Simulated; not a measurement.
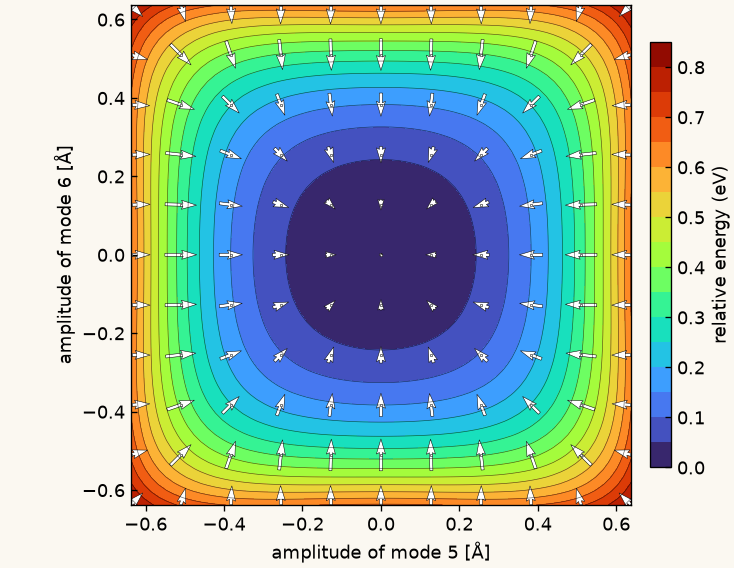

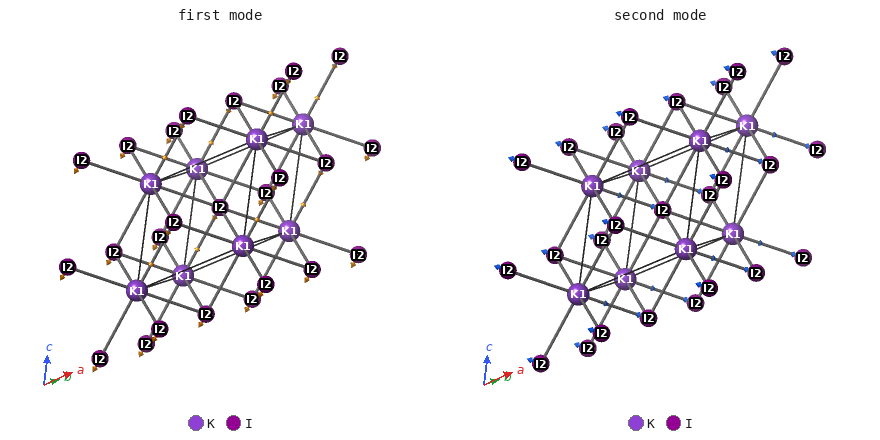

Energy landscape of KI (Fm-3m, No. 225; 2 atoms in the cell). The energy is mapped over two normal modes frozen in (zone-centre modes of the 2-atom cell of this scan). First axis: amplitude of mode 5 (89 cm⁻¹), largest displacement. Second axis: amplitude of mode 6 (89 cm⁻¹), largest displacement. Nothing is relaxed (the cell and all other modes fixed). The grid has 11 × 11 points; 21 points were computed and 100 follow by symmetry. Points are written as (first, second). Energies are in eV per cell, from the lowest grid point. Computed with an electronic-structure code, DFT PBE, scalar-relativistic, plane waves, PAW. Settings: cutoff 420 eV, k-mesh 6×6×6, gaussian smearing 0.05 eV, no spin polarisation.

The picture shows filled contours, dots at the grid points, arrows along the force (downhill), their lengths compressed. Between grid points the surface is interpolated. The second picture is the structure at the lowest point

Describe this landscape.

Answer. The lowest grid point is at (0.000 Å, 0.000 Å). No other kind of well shows on this grid. The highest grid point, (−0.638 Å, −0.638 Å), lies 0.82 eV above the lowest. The gap on the k-mesh is 3.9 eV at the lowest point and runs from 3.8 to 4.0 eV over the map.

Each point was launched as `dft run input.yaml --threads 1 --pin off --max-ram 2048MiB --backend cpu --events-out ev --progress --plain --runs-dir out`. The whole map (21 points run) took 76 s on 1 thread of Intel(R) Xeon(R) 6975P-C (Granite Rapids), with other jobs on the host.
